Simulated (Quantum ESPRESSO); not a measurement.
## Energy of PbO along an even scaling of the cell

System: PbO (P4/nmm, 4 atoms in the cell).
Method: Kohn-Sham DFT of a periodic cell, PBEsol, GBRV 1.5 PBEsol, no spin polarisation (Quantum ESPRESSO 7.5).

The 7 runs differ only in the geometry, by an even scaling of the cell at fixed fractional positions. The structure derives from an entry of the Crystallography Open Database.

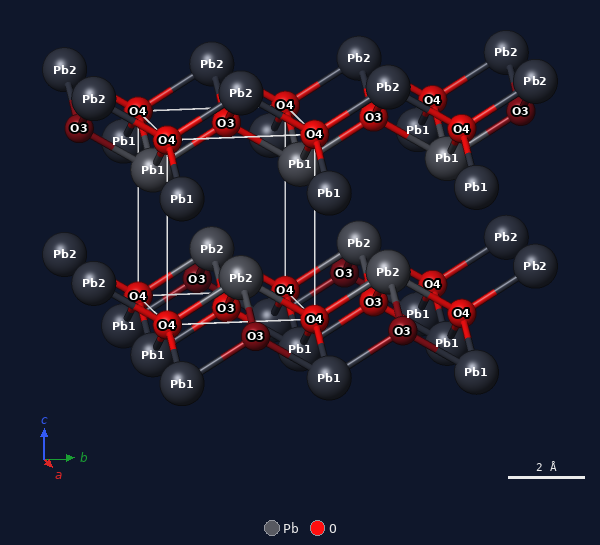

Figure 1. The structure of run 4 (ball-and-stick view of the cell of the calculation, repeated 1 × 2 × 1, seen slightly off an axis; neighbours outside the cell are drawn fainter; atoms are numbered from 1 in the order of the input). An atom can appear more than once, as a periodic image.

## The input of run 4
```
&CONTROL
  calculation = 'scf'
  prefix = 'pwscf'
  outdir = './tmp'
  pseudo_dir = './pseudo'
  tprnfor = .true.
  tstress = .true.
  disk_io = 'low'
/
&SYSTEM
  ibrav = 0
  celldm(1) = 8
  nat = 4
  ntyp = 2
  ecutwfc = 45
  ecutrho = 360
  nbnd = 28
  occupations = 'smearing'
  smearing = 'fd'
  degauss = 0.00367493
/
&ELECTRONS
  conv_thr = 8d-10
  electron_maxstep = 120
  mixing_beta = 0.5
/
ATOMIC_SPECIES
Pb   207.2000 pb_pbesol_v1.uspp.F.UPF
O     15.9990 o_pbesol_v1.2.uspp.F.UPF
CELL_PARAMETERS alat
  0.9425009046571   0.0000000000000   0.0000000000000
  0.0000000000000   0.9425009046571   0.0000000000000
  0.0000000000000   0.0000000000000   1.1834409855469
ATOMIC_POSITIONS crystal
Pb     0.5000000000    0.0000000000    0.7600000000
Pb     0.0000000000    0.5000000000    0.2400000000
O      0.5000000000    0.5000000000    0.0000000000
O      0.0000000000    0.0000000000    0.0000000000
K_POINTS automatic
7 7 6 0 0 0
```

## File pp_density.in of run 4
```
&INPUTPP
  prefix = 'pwscf'
  outdir = './tmp'
  filplot = 'density.dat'
  plot_num = 0
/
&PLOT
  nfile = 1
  filepp(1) = 'density.dat'
  iflag = 3
  output_format = 6
  fileout = 'density.cube'
/
```

## File pp_potential.in of run 4
```
&INPUTPP
  prefix = 'pwscf'
  outdir = './tmp'
  filplot = 'potential.dat'
  plot_num = 11
/
&PLOT
  nfile = 1
  filepp(1) = 'potential.dat'
  iflag = 3
  output_format = 6
  fileout = 'potential.cube'
/
```

Command:
```bash
OMP_NUM_THREADS=1 mpirun -n 2 pw.x -nk 2 -in pw.in > pw.out
OMP_NUM_THREADS=1 mpirun -n 1 pp.x -in pp_density.in > pp_density.out
OMP_NUM_THREADS=1 mpirun -n 1 pp.x -in pp_potential.in > pp_potential.out
```

Lattice vectors (Å) and fractional positions of run 4:
```
   3.990000    0.000000    0.000000
   0.000000    3.990000    0.000000
   0.000000    0.000000    5.010000
Pb  0.500000  0.000000  0.760000
Pb  0.000000  0.500000  0.240000
O   0.500000  0.500000  0.000000
O   0.000000  0.000000  0.000000
```

Run 6 has the same physical settings and fractional positions; its lattice vectors (Å) are:
```
   4.042506    0.000000    0.000000
   0.000000    4.042506    0.000000
   0.000000    0.000000    5.075929
```

## Results, with one run withheld

| run | volume per atom (Å³) | free energy per atom, from the lowest run given (meV) | pressure (GPa) | gap on the mesh (eV) |
| --- | --- | --- | --- | --- |
| 1 | 18.744 | 12.30 | 4.40 | 1.27 |
| 2 | 19.142 | 3.68 | 2.31 | 1.31 |
| 3 | 19.541 | 0.00 | 0.44 | 1.34 |
| 4 | 19.940 | 0.72 | −1.23 | 1.38 |
| 5 | 20.339 | 5.39 | −2.72 | 1.40 |
| 6 | 20.738 | ? | ? | ? |
| 7 | 21.136 | 24.91 | −5.25 | 1.45 |

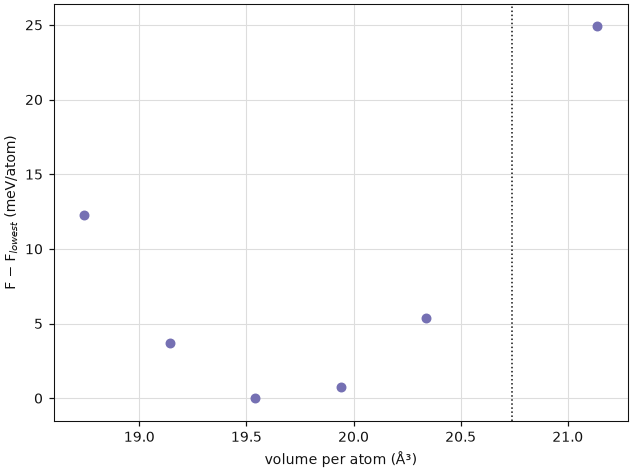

Figure 2. Free energy per atom of the runs given; the dotted line marks run 6.

Fit the runs given and predict run 6.

A cubic polynomial in V^(−2/3) (the Birch–Murnaghan form), fitted to the 6 runs given, misses them by at most 0.01 meV per atom. With x = V^(−2/3) − 0.13672 Å⁻², it reads F = −0.067118 − 635.4 x + 6.1578e+05 x² + 1.2693e+06 x³ (meV per atom). At run 6 it gives 13.59 meV per atom, and the run itself gives 13.57. The slope of the fit gives a pressure −dF/dV of −3.95 GPa there, and the run prints −4.06 GPa. The two needn't agree exactly: the fit is approximate, and the printed stress carries an error of its own. The fit has its minimum at 19.670 Å³ per atom, where V d²F/dV² gives 84.2 GPa. Cell shape and fractional positions are held, so this is the stiffness under even scaling; the relaxed bulk modulus wasn't computed and can be far lower in a crystal of layers, chains or molecules like this one. The gap on the mesh goes, without turning, from 1.27 eV in run 1 to 1.45 eV in run 7; run 6 has 1.43 eV. These are gaps of this functional on this mesh, which can miss the band edges; they aren't the measured gap.

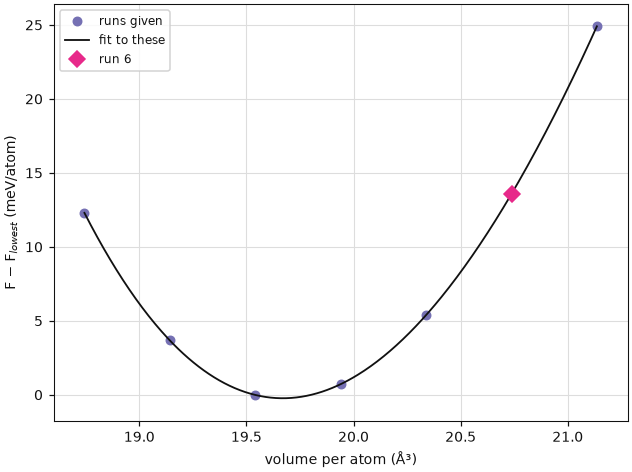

Figure 3. The fit and the withheld run.

## Some lines of the output (run 6)
```
[...]
     total energy              =    -392.26446499 Ry
     total energy              =    -392.26571792 Ry
     total energy              =    -392.26604117 Ry
     total energy              =    -392.26613272 Ry
     total energy              =    -392.26612265 Ry
     total energy              =    -392.26613248 Ry
     total energy              =    -392.26613292 Ry
     total energy              =    -392.26613309 Ry
     total energy              =    -392.26613310 Ry
     the Fermi energy is     8.6392 ev
!    total energy              =    -392.26613310 Ry
     The total energy is F=E-TS. E is the sum of the following terms:
     Computing stress (Cartesian axis) and pressure
          total   stress  (Ry/bohr**3)                   (kbar)     P=      -40.55
```

Notes on the run: negative rho. Spin–orbit coupling is left out, which matters for Pb.

Run times: 7 timed runs behind this (PBEsol single point; inputs of 4 atoms) took 35 to 53 s of wall time each (median 44 s), on 2 MPI ranks of Arm Neoverse V1 or Arm Neoverse V2. The hosts were shared, so the times are rough.
